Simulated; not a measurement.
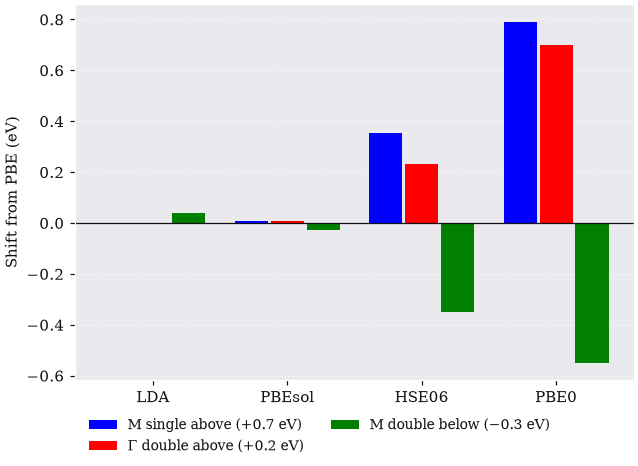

Levels near the Fermi level of CsCl-type TiAu, space group Pm-3m (No. 221), 2 atoms in the cell (cubic a = 3.254 Å), a metal, by five methods on one cell, as shifts from PBE. Each level is counted from the Fermi level of its run and named by k point, degeneracy (spin aside) and side; the legend gives its PBE energy.

**Which method departs most from PBE, and how?**

PBE0: it moves M single above by +0.79 eV, Γ double above by +0.70 eV and M double below by −0.55 eV. At these levels the other methods stay within 0.35 eV of PBE.

| method | M single above (eV) | Γ double above (eV) | M double below (eV) |
| --- | --- | --- | --- |
| LDA | 0.67 | 0.24 | −0.30 |
| PBE | 0.67 | 0.24 | −0.34 |
| PBEsol | 0.68 | 0.25 | −0.37 |
| HSE06 | 1.02 | 0.47 | −0.69 |
| PBE0 | 1.46 | 0.94 | −0.89 |

Settings. LDA: built-in PAW, 8×8×8 k mesh, 420 eV cutoff, Fermi-Dirac smearing of 0.05 eV. PBE: built-in PAW, 8×8×8 k mesh, 420 eV cutoff, Fermi-Dirac smearing of 0.05 eV. PBEsol: built-in PAW, 8×8×8 k mesh, 420 eV cutoff, Fermi-Dirac smearing of 0.05 eV. HSE06: built-in PAW, 6×6×6 k mesh, 420 eV cutoff, Fermi-Dirac smearing of 0.05 eV. PBE0: built-in PAW, 6×6×6 k mesh, 420 eV cutoff, Fermi-Dirac smearing of 0.05 eV. No run carries moments or holds spin-orbit coupling.

Spin-orbit coupling is left out, which matters for Au. Most measured crystals of this composition in the Crystallography Open Database have another space group (No. 51). LDA, PBEsol, HSE06 and PBE0: the PAW data sets were made with another functional. HSE06 and PBE0: the k mesh is thin for exact exchange. PBE: with so many states at the Fermi level a magnetic or distorted state may lie lower. PBE0: unscreened exact exchange wrongly thins out the states at the Fermi level of a metal. The meshes or smearings differ, which moves the Fermi levels by some hundredths of an eV or more.

Wall times with 2 atoms in the input: LDA single point, 0.46 s on 2 threads; PBEsol single point, 0.62 s on 2 threads; PBE single point, 1.5 s on 2 threads; HSE06 single point, 19 s on one NVIDIA H100 GPU, with 2 threads; PBE0 single point, 22 s on one NVIDIA H100 GPU, with 2 threads. They ran on 2 threads of various AMD EPYC and Arm Neoverse processors, plus one NVIDIA H100 GPU for 2 of the runs. Each time covers all that its run computed. The hosts were shared with other jobs. The program was a development build.
